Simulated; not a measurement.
System: BaPbO₃, space group Imma (No. 74).

Input of the run:
```
crystal:
  lattice:
    - [-3.0110580922, 4.2568138721, 3.0556609333]
    - [3.0110580922, -4.2568138721, 3.0556609333]
    - [3.0110580922, 4.2568138721, -3.0556609333]
  atoms:
    - { symbol: Ba, position: [0.2429725369, 0.9929725369, 0.25] }
    - { symbol: Ba, position: [0.7570274631, 0.0070274631, 0.75] }
    - { symbol: Pb, position: [0.5, 0.5, 0.0] }
    - { symbol: Pb, position: [0.0, 0.5, 0.5] }
    - { symbol: O, position: [0.2072562552, 0.5, 0.2072562552] }
    - { symbol: O, position: [0.7927437448, 0.0, 0.2927437448] }
    - { symbol: O, position: [0.7927437448, 0.5, 0.7927437448] }
    - { symbol: O, position: [0.2072562552, 0.0, 0.7072562552] }
    - { symbol: O, position: [0.6760654757, 0.4260654757, 0.25] }
    - { symbol: O, position: [0.3239345243, 0.5739345243, 0.75] }
kpoints:
  mp_grid: { grid: [6, 6, 6] }
hamiltonian:
  xc: pbesol
scf:
  occupations: { method: fixed }
phonons:
  method: dfpt
  dielectric: true
  qpoints: [[0, 0, 0]]
  rigid_motions: translations
```

Launched with:
```bash
dft run input.yaml --threads 4 --pin off --max-ram 7372MiB --backend cpu --events-out ev --progress --plain --runs-dir out
```

Method: perturbation theory at the zone centre of a relaxed insulator, optical modes (intensities summed over a level), dielectric tensors and Born charges, a negative frequency is imaginary, spin-unpolarised plane waves. Level: PBEsol, no spin-orbit coupling.

periodic directions 3; potentials PAW; wave cutoff 420 eV; k mesh 6×6×6.

Describe the result: the infrared spectrum of the zone-centre phonons.

The strongest infrared line is at 495.6 cm⁻¹, followed by 507.0 (76 % of it), 521.9 (72 % of it) and 202.9 (58 % of it).

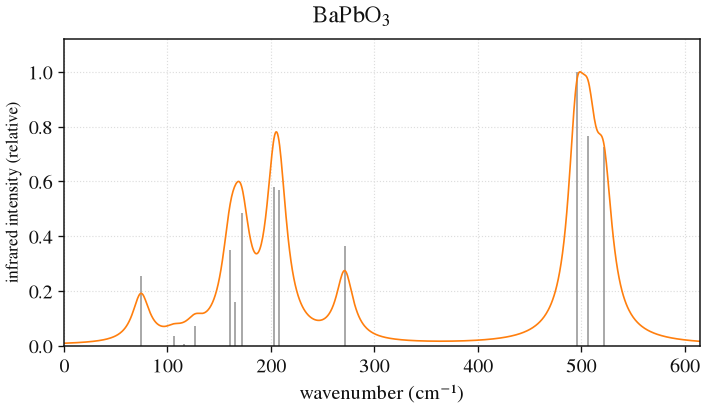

Lines are broadened by Lorentzians of 20 cm⁻¹ full width; the spectrum is scaled to its strongest line. These are zero-field (TO) frequencies; inactive modes don't show.

Limits of the calculation: response not fully shown to be converged on the k mesh.

Time and hardware: the PBEsol phonon run behind this took 10 min of wall time on 4 threads of Arm Neoverse V2, with a peak memory of 4.2 GiB. The host was shared with other jobs. The program was a development build.
